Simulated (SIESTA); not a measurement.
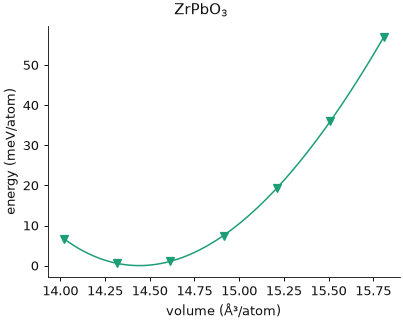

The plot gives the computed energy against volume for ZrPbO₃, space group Pm-3m (No. 221).

Structure:
```
CELL_PARAMETERS angstrom
4.20893 0.00000 0.00000
0.00000 4.20893 0.00000
0.00000 0.00000 4.20893
ATOMIC_POSITIONS crystal
Pb 0.50000 0.50000 0.50000
Zr 0.00000 0.00000 0.00000
O 0.00000 0.50000 0.00000
O 0.00000 0.00000 0.50000
O 0.50000 0.00000 0.00000
```

Method: DFT in numerical atomic orbitals with pseudopotentials, no spin polarisation; energies at scaled volumes of the given cell, shape and fractions fixed, counted from the fit's minimum, third-order Birch-Murnaghan fit (SIESTA 5.4.2). Level: PBEsol.

- k mesh: 6×6×6
- occupations: Fermi–Dirac
- smearing width: 0.05 eV
- potentials: PseudoDojo 0.4 standard, converted to PSML, two zetas on semicore shells
- program settings: basis DZP, mesh cutoff 800 Ry

This calculation gives: equilibrium volume 14.44 Å³/atom and bulk modulus 165 GPa.

Now the level changes from PBEsol to LDA. The second calculation uses k mesh 4×4×4. How do these quantities change?

The equilibrium volume falls from 14.44 to 14.12 Å³/atom (−2.2 %) and the bulk modulus rises from 165 to 177 GPa (+7.3 %).

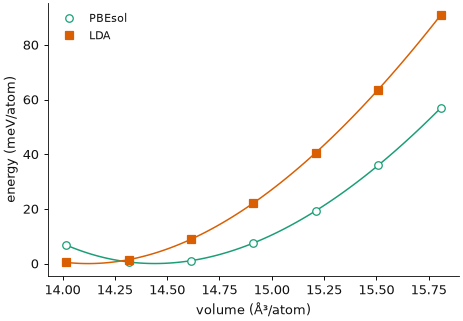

The two results together.

For both, limits of the calculation: mulliken charges of long orbitals; spin-orbit coupling left out, heavy elements.

V0 and the bulk modulus come from third-order Birch–Murnaghan fits.

Wall-clock times with 5 atoms in the input: LDA single point (7 runs), 93 s to 2 min each; PBEsol single point (7 runs), 3.5 to 4.3 min each; LDA equation of state, 12 min; PBEsol equation of state, 27 min. They ran on one thread of AMD EPYC 7R43 (Zen 3) or Arm Neoverse V2. This isn't a like-for-like benchmark. The hosts were shared, so the times are rough.
